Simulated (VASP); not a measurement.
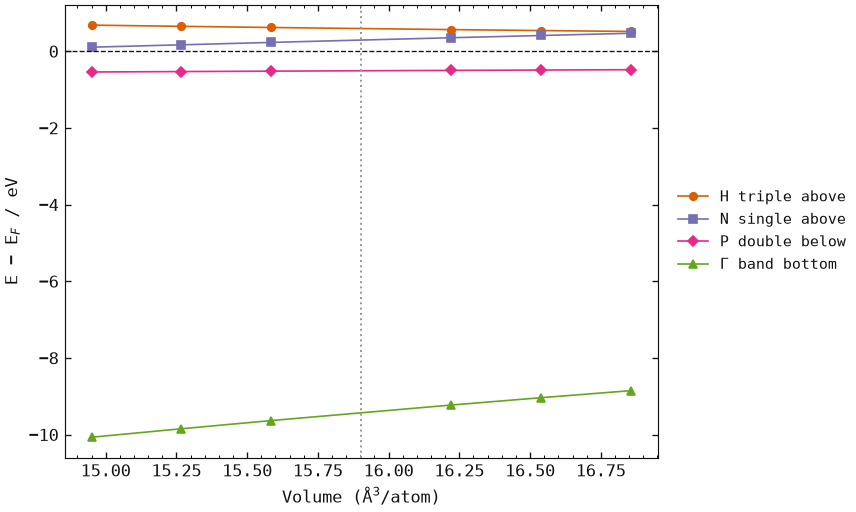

Levels at named k points against volume, from the Fermi level of each run. Each is named by its point, its degeneracy (spin aside) and its side of the Fermi level at the middle volume, where it is the nearest level on that side; the band bottom is the lowest valence level above the core-like shells. One run is left out (dotted line).

System: bcc Pt, space group Im-3m, 1 atom in the primitive cell. The cell is scaled at fixed shape and fractional positions; at the middle volume, cubic a = 3.168 Å. VASP; PBEsol, VASP PAW PBE potentials, release 64 (Pt), no spin polarisation, no spin-orbit coupling, 12×12×12 k mesh, 520 eV cutoff, Fermi-Dirac smearing of 0.05 eV.

| volume | H triple above (eV) | N single above (eV) | P double below (eV) | Γ band bottom (eV) |
| --- | --- | --- | --- | --- |
| 14.95 Å³/atom | 0.68 | 0.10 | −0.54 | −10.07 |
| 15.27 Å³/atom | 0.65 | 0.17 | −0.53 | −9.85 |
| 15.59 Å³/atom | 0.62 | 0.23 | −0.52 | −9.63 |
| 16.22 Å³/atom | 0.56 | 0.35 | −0.50 | −9.23 |
| 16.54 Å³/atom | 0.54 | 0.41 | −0.49 | −9.04 |
| 16.86 Å³/atom | 0.52 | 0.47 | −0.48 | −8.85 |

Q: Estimate the levels at 15.90 Å³/atom.

A: Fits against the logarithm of the volume give +0.59 eV for H triple above, +0.29 eV for N single above, −0.51 eV for P double below and −9.44 eV for Γ band bottom. The run gives +0.59, +0.29, −0.51 and −9.43 eV; the largest miss is under 0.01 eV.

Q: How does the occupied bandwidth scale with volume?

A: The Fermi level lies 10.07 eV above the band bottom at the smallest volume and 8.85 eV at the largest, a power law of about V^−1.07.

The PAW data sets were made with another functional. Spin-orbit coupling is left out, which matters for Pt. This isn't the form of Pt at room conditions, which is fcc. The Fermi level is that of this mesh and smearing.

Wall times: PBEsol equation of state (5 runs), 7.3 to 8.6 s each on one MPI rank of Intel Xeon Platinum 8375C (Ice Lake); PBEsol band structure, 10 s on one MPI rank of Intel Xeon 6975P-C (Granite Rapids). Launch command: `mpirun -np 1 vasp_std > vasp.out`. This isn't a like-for-like benchmark. The hosts were shared with other jobs.
